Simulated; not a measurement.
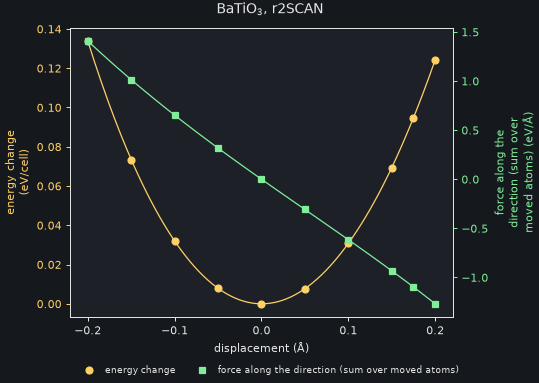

Figure. Energy change and force along the direction (sum over moved atoms) against displacement for BaTiO₃, space group R3m (No. 160).

The energy rises on both sides of the starting structure, which is therefore the lowest of these points. The energy change is 0.1339 eV/cell at displacement −0.200 Å and 0.1243 eV/cell at 0.200 Å; the lowest computed point is at displacement 0.000 Å (0.0000 eV/cell), and no other minimum shows. The force along the direction (sum over moved atoms) falls from 1.41 eV/Å at displacement −0.200 Å to −1.27 eV/Å at 0.200 Å, and changes sign near 0.000 Å. The harmonic force constant k (E = k x²/2 near the start) is 6.22 eV/Å².

Method: all atoms of one element of a crystal moved along a line, all else fixed, by plane-wave density functional theory with PAW datasets, free energies less that of the undisturbed cell; scalar-relativistic. Level: r2SCAN, no spin polarisation.

wave cutoff 500 eV; k mesh 6×6×6; occupations Gaussian; smearing width 0.05 eV; k shift (0, 0, 0) (mesh steps); start relaxed; moved element Ba; direction (0, 0, −1) (Cartesian unit vector).

Structure:
```yaml
crystal:
  lattice:
    - [2.84005, 1.63971, 2.33143]
    - [-2.84005, 1.63971, 2.33143]
    - [0.00000, -3.27941, 2.33143]
  atoms:
    - { symbol: Ba, position: [0.00279, 0.00279, 0.00279] }
    - { symbol: Ti, position: [0.51625, 0.51625, 0.51625] }
    - { symbol: O, position: [0.48975, 0.48975, 0.98016] }
    - { symbol: O, position: [0.48975, 0.98016, 0.48975] }
    - { symbol: O, position: [0.98016, 0.48975, 0.48975] }
```

Timing: 9 of the runs behind this (r2SCAN single point; inputs of 5 atoms) took 5.6 to 6.9 s of wall time each (median 5.8 s), on one thread of Intel Xeon 6975P-C (Granite Rapids). Launch command: `dft run input.yaml --threads 1 --pin off --max-ram 2560MiB --backend cpu --events-out ev --progress --plain --runs-dir out`. The hosts were shared, so the times are rough. The program was a development build.
